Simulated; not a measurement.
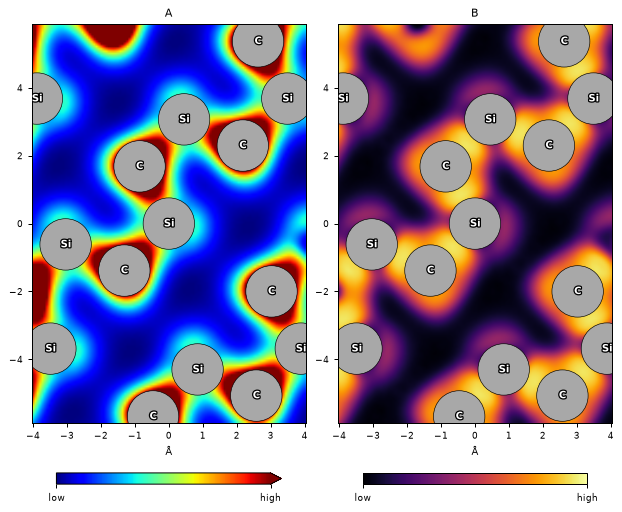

SiC: 2 fields on the (101̄) plane of the calculation cell, with unlabelled colour scales. Grey discs cover the atomic cores.

Space group P6₃mc; a cell that goes back to a database of computed crystals (as listed there, or changed since), not necessarily the ambient phase.

Theory: DFT PBE, scalar-relativistic, plane waves, PAW.

```xyz
36
Lattice="4.6379 2.6777 -5.0743 0.0000 -5.3554 -5.0743 -4.6379 2.6777 -5.0743" Properties=species:S:1:pos:R:3 pbc="T T T"
Si    3.0919    1.7851   -7.6136
Si    1.5460   -0.8926  -12.6878
Si   -3.0919    1.7851   -7.6136
Si    0.0000    1.7851   -7.6136
Si    0.0000   -3.5702   -7.6136
Si    0.0000    1.7851  -12.6878
Si   -1.5460   -0.8926   -7.6136
Si   -1.5460   -0.8926  -12.6878
Si    1.5460   -0.8926   -7.6136
Si    0.0000    3.5703  -10.1507
Si    3.0920   -1.7851  -10.1507
Si   -1.5460    0.8926   -5.0764
Si    1.5460    0.8926   -5.0764
Si   -3.0920   -1.7851  -10.1507
Si    1.5460    0.8926  -10.1507
Si    0.0000   -1.7851   -5.0764
Si    0.0000   -1.7852  -10.1507
Si   -1.5460    0.8926  -10.1507
C     3.0920    1.7851   -5.7065
C     1.5460   -0.8926  -10.7808
C    -3.0920    1.7851   -5.7065
C     0.0000    1.7851   -5.7064
C     0.0000   -3.5703   -5.7065
C     0.0000    1.7852  -10.7808
C    -1.5460   -0.8926   -5.7064
C    -1.5460   -0.8926  -10.7808
C     1.5460   -0.8926   -5.7064
C     0.0000   -1.7852   -3.1693
C    -1.5460    0.8926   -3.1693
C    -1.5460    0.8926   -8.2436
C     1.5460    0.8926   -8.2436
C     1.5460    0.8926   -3.1693
C    -3.0920   -1.7851   -8.2436
C     0.0000   -1.7851   -8.2436
C     0.0000    3.5703   -8.2436
C     3.0920   -1.7851   -8.2436
```

Which field does each panel show? The fields are: electron localisation function and valence pseudo-density.

Panel A: valence pseudo-density. Panel B: electron localisation function. From the grid: Si–C (1.91 Å): the density is about 0.86 e/Å³ at the midpoint; the ELF peaks at about 0.95 between the atoms, as expected for a shared electron pair.

Timing: a run of the PBE single point behind this (36 atoms in its input) took 4.4 s on 4 threads of Arm Neoverse V1, with a peak memory of 0.68 GiB. The command was `dft run input.yaml --threads 4 --pin off --max-ram 10240MiB --backend cpu --events-out ev --progress --plain --runs-dir out`. The host was shared with other jobs. The program was a development build.
